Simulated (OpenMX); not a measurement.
## GaP: 7 runs along one coordinate

System: GaP (F-43m, 2 atoms in the cell).
Method: Kohn-Sham DFT of a periodic cell, PBE, OpenMX 2013 PBE set, no spin polarisation (OpenMX 3.8.5).

The 7 runs differ only in the geometry, by an even scaling of the cell at fixed fractional positions. The structure derives from an entry of the Crystallography Open Database.

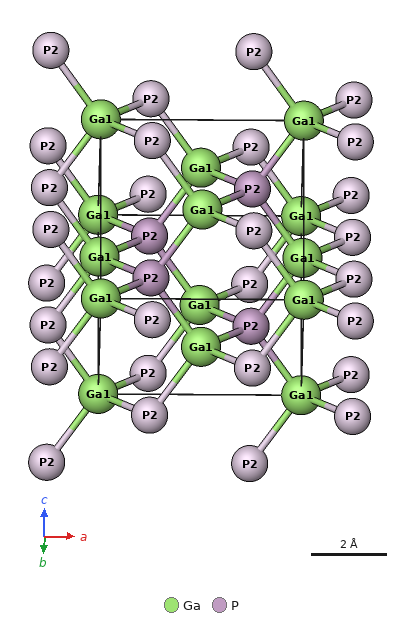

Figure 1. The structure of run 4 (ball-and-stick view of the cell 4 times as large as that of the calculation, set on its symmetry axes, seen at an oblique angle; neighbours outside the cell are drawn fainter; atoms are numbered from 1 in the order of the input). An atom can appear more than once, as a periodic image.

## Input of run 4
```
System.CurrrentDirectory             ./
System.Name                          GaP
DATA.PATH                            ./DFT_DATA13
level.of.stdout                      1
level.of.fileout                     0
Species.Number                       2
<Definition.of.Atomic.Species
  Ga  Ga7.0-s3p2d2           Ga_PBE13
  P   P7.0-s2p2d1f1          P_PBE13
Definition.of.Atomic.Species>

Atoms.Number                         2
Atoms.SpeciesAndCoordinates.Unit     FRAC
<Atoms.SpeciesAndCoordinates
    1  Ga    0.0000000000    0.0000000000    0.0000000000   6.500  6.500
    2  P     0.7500000000    0.7500000000    0.7500000000   2.500  2.500
Atoms.SpeciesAndCoordinates>

Atoms.UnitVectors.Unit               Ang
<Atoms.UnitVectors
     0.0000000000    2.7252500000    2.7252500000
     2.7252500000    0.0000000000    2.7252500000
     2.7252500000    2.7252500000    0.0000000000
Atoms.UnitVectors>

scf.XcType                           GGA-PBE
scf.SpinPolarization                 off
scf.ElectronicTemperature            580.226
scf.energycutoff                     500.0
scf.maxIter                          100
scf.EigenvalueSolver                 band
scf.Kgrid                            9 9 9
scf.Mixing.Type                      rmm-diisk
scf.Init.Mixing.Weight               0.05
scf.Min.Mixing.Weight                0.001
scf.Max.Mixing.Weight                0.3
scf.Mixing.History                   25
scf.Mixing.StartPulay                8
scf.criterion                        1.0e-8
scf.stress.tensor                    on
MD.Type                              nomd
```

Command:
```bash
openmx GaP.dat -nt 1 > GaP.std
```

Run 5 has the same physical settings and fractional positions; its lattice vectors (Å) are:
```
   0.000000    2.743299    2.743299
   2.743299    0.000000    2.743299
   2.743299    2.743299    0.000000
```

## Results, with one run withheld

| run | volume per atom (Å³) | free energy per atom, from the lowest run given (meV) | gap on the mesh (eV) |
| --- | --- | --- | --- |
| 1 | 19.026 | 69.43 | 1.58 |
| 2 | 19.431 | 45.21 | 1.62 |
| 3 | 19.836 | 26.96 | 1.65 |
| 4 | 20.240 | 13.53 | 1.69 |
| 5 | 20.645 | ? | ? |
| 6 | 21.050 | 0.66 | 1.62 |
| 7 | 21.455 | 0.00 | 1.46 |

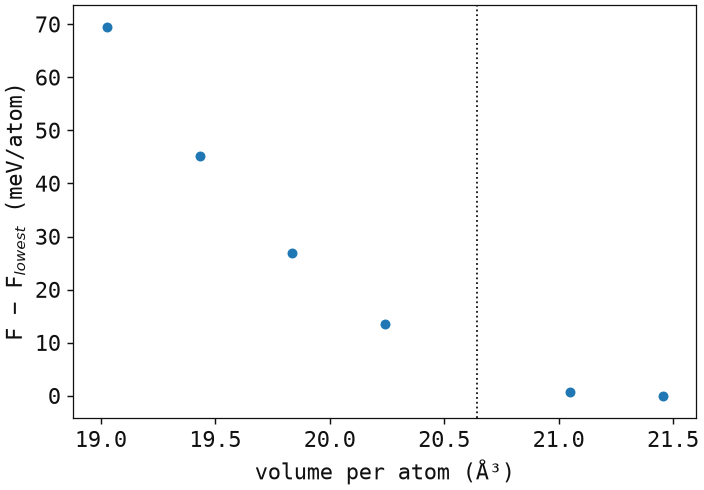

Figure 2. Free energy per atom of the runs given; the dotted line marks run 5.

Estimate the energy of run 5 from the others.

A cubic polynomial in V^(−2/3) (the Birch–Murnaghan form), fitted to the 6 runs given, misses them by at most 0.11 meV per atom. With x = V^(−2/3) − 0.13508 Å⁻², it reads F = 16.371 + 6620.1 x + 6.6664e+05 x² + 9.384e+05 x³ (meV per atom). At run 5 it gives 5.02 meV per atom, and the run itself gives 4.88. The fit has its minimum at 21.319 Å³ per atom, where V d²F/dV² gives 73.7 GPa: the bulk modulus at this level, since symmetry fixes the shape and the positions. The gap on the mesh lies between 1.46 eV (run 7) and 1.69 eV (run 5); run 5 has 1.69 eV. These are gaps of this functional on this mesh, which can miss the band edges; they aren't the measured gap.

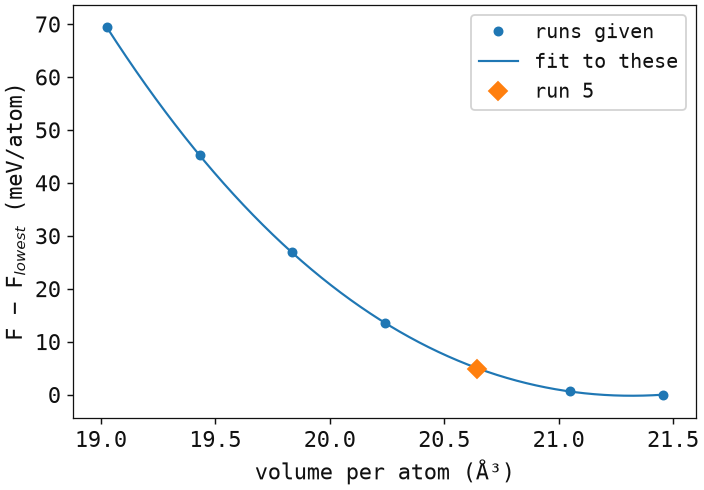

Figure 3. The fit and the withheld run.

## Some lines of the output (run 5)
```
[...]
  Cell_Volume =    278.641448866386 (Bohr^3)
        Total energy (Hartree) at MD = 1
   kloop=0
   kloop=1
   kloop=364
```

Notes: Points of doubt noted for this run: few d functions beyond semicore. With a small basis of atomic orbitals these values can differ much from converged plane-wave results.

Run times: 7 timed runs behind this (PBE single point; inputs of 2 atoms) took 85 to 98 s of wall time each (median 90 s), on one thread of Arm Neoverse V1. The hosts were shared, so the times are rough.
